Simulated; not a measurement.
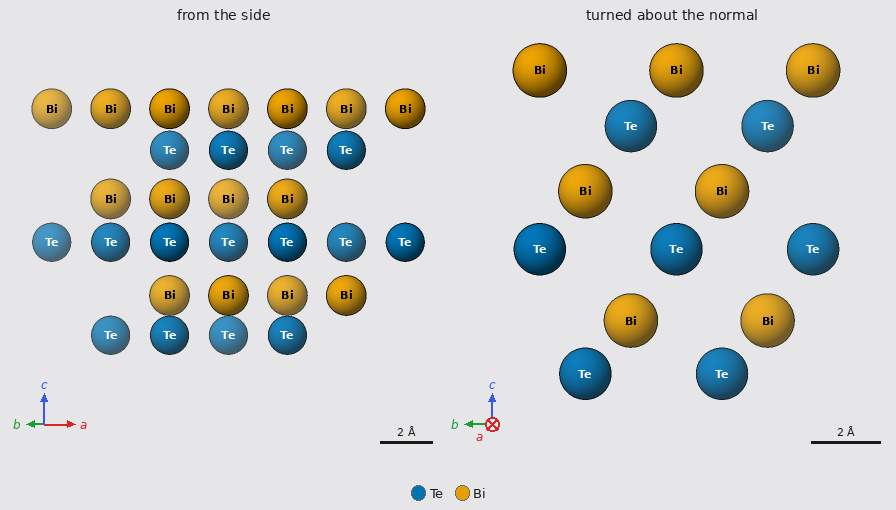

A spheres-only picture of a periodic slab, seen from the side and turned about the normal. The surface normal points up in side views; the vacuum is left out. 2×2 cells are drawn in the plane, with atoms at the edges repeated.

The cell holds 3 Bi, 3 Te. The slab was cut from bulk BiTe (Fm-3m).

Name the terminations.

The top face ends in Bi, the bottom face in Te. The faces differ, so the slab can carry a dipole.

Estimate the thickness.

About 9 Å from the lowest to the highest atom.

Go down through the slab and list the planes.

Six planes: Bi / Te / Bi / Te / Bi / Te.

Which (hkl) is this?

(1 1 1).

Theory: DFT PBE, scalar-relativistic, plane waves, PAW. Numerical settings: a kinetic-energy cutoff of 420 eV, a 9×9×1 sampling of the Brillouin zone, Gaussian smearing of 0.1 eV, no spin polarisation.

State the work functions.

4.03 eV at the top and 4.38 eV at the bottom.

Origin of the cell: a structure as deposited in the Crystallography Open Database, from which, or from its relaxed cell, a slab was cut. The atoms were relaxed in a fixed cell with DFT PBE, scalar-relativistic, plane waves, PAW.

Time and hardware: the PBE relaxation behind this (6 atoms in its input) needed 8 min of wall time on one thread of Intel Xeon at 2.5 GHz (Skylake/Cascade Lake), with a peak memory of 0.71 GiB. The host was shared, so the time is rough. The program was a development build.
